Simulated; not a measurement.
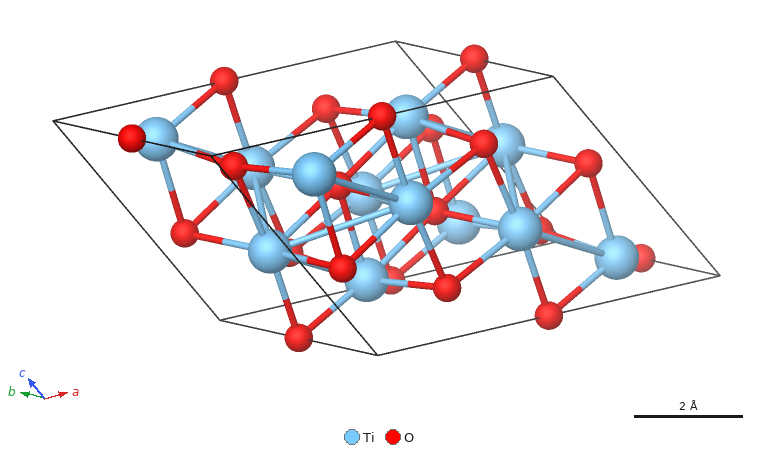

A ball-and-stick rendering, viewed from a general direction. Thin lines show the conventional unit cell, with boundary atoms drawn in all their periodic places. Cell: a = 9.140 Å, b = 4.123 Å, c = 6.380 Å, α = 90.00°, β = 134.27°, γ = 90.00°.

Give a description of the structure.

Composition: Ti₄O₅. The structure has C2/m (No. 12) symmetry and a base-centred monoclinic lattice. One cell contains 8 Ti, 10 O, 18 atoms in all. With all contacts inside bonding distance counted, the coordination numbers are Ti 10 and O 4 to 5 (mean 4.8). Some metal-metal contacts may not be counted.

The model was built from a structure listed in the Materials Project. The cell was then strained or its atoms displaced on purpose. The program was used for an electronic-structure calculation on it.

At this level of theory the run's own cell isn't at rest (compressed, at 7 GPa), so its distances can differ from those at equilibrium, the more so the softer the solid.

The PBEsol single point behind this (9 atoms in its input) needed 16 s (wall time) on 2 threads of AMD EPYC 9R45 (Zen 5), with a peak memory of 1.5 GiB. The host was shared, and the program was a development build.
